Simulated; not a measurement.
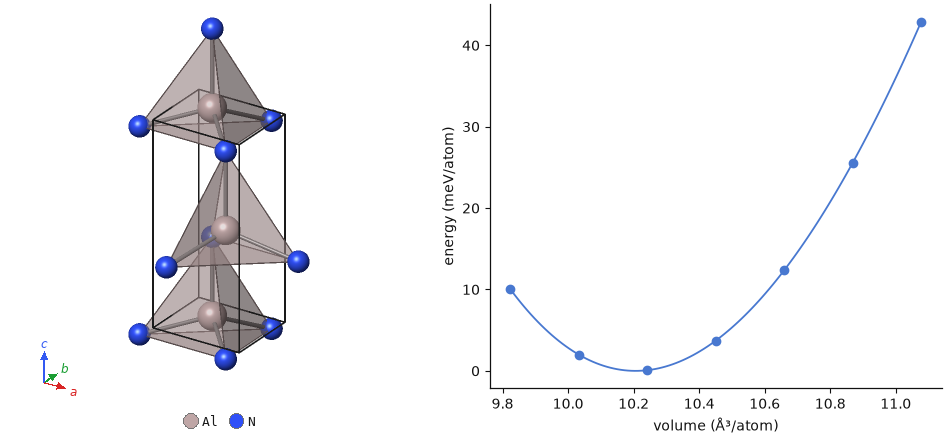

Plotted: energy against volume for AlN, space group P6_3mc (No. 186). The conventional cell is drawn beside the plot.

Starting cell:
```
Al N
1.0
     3.11300    0.00000    0.00000
    -1.55650    2.69594    0.00000
     0.00000    0.00000    4.98100
Al N
2 2
Direct
  0.66667 0.33333 0.50000
  0.33333 0.66667 0.00000
  0.66667 0.33333 0.88000
  0.33333 0.66667 0.38000
```

Computed with an electronic-structure code: plane-wave DFT, no spin polarisation; energies at scaled volumes of the given cell, shape and fractions fixed, counted from the fit's minimum, third-order Birch-Murnaghan fit. Level: SVWN5.

- k mesh: 10×10×6
- occupations: Fermi–Dirac
- smearing width: 0.05 eV
- potentials: built-in PAW
- wave cutoff: 420 eV
- density cutoff: 1680 eV

From this curve and the settings, what does the calculation give for the pressure at the same points?

The pressure falls from 8.69 GPa at volume 9.82 Å³/atom to −14.75 GPa at 11.08 Å³/atom, and changes sign near 10.21 Å³/atom.

```tsv
volume (Å³/atom)	pressure (GPa)
9.82	8.69
10.03	3.74
10.24	-0.73
10.45	-4.77
10.66	-8.44
10.87	-11.75
11.08	-14.75
```

Caveats: the atomic fractions, and in a volume scan the shape, are frozen while scaling, which makes layered, chain and framework solids too stiff.

Run time: the SVWN5 equation of state behind this (4 atoms in its input) took 7.5 s (wall time) on 2 threads of Arm Neoverse V2. The host was shared, and the program was a development build.
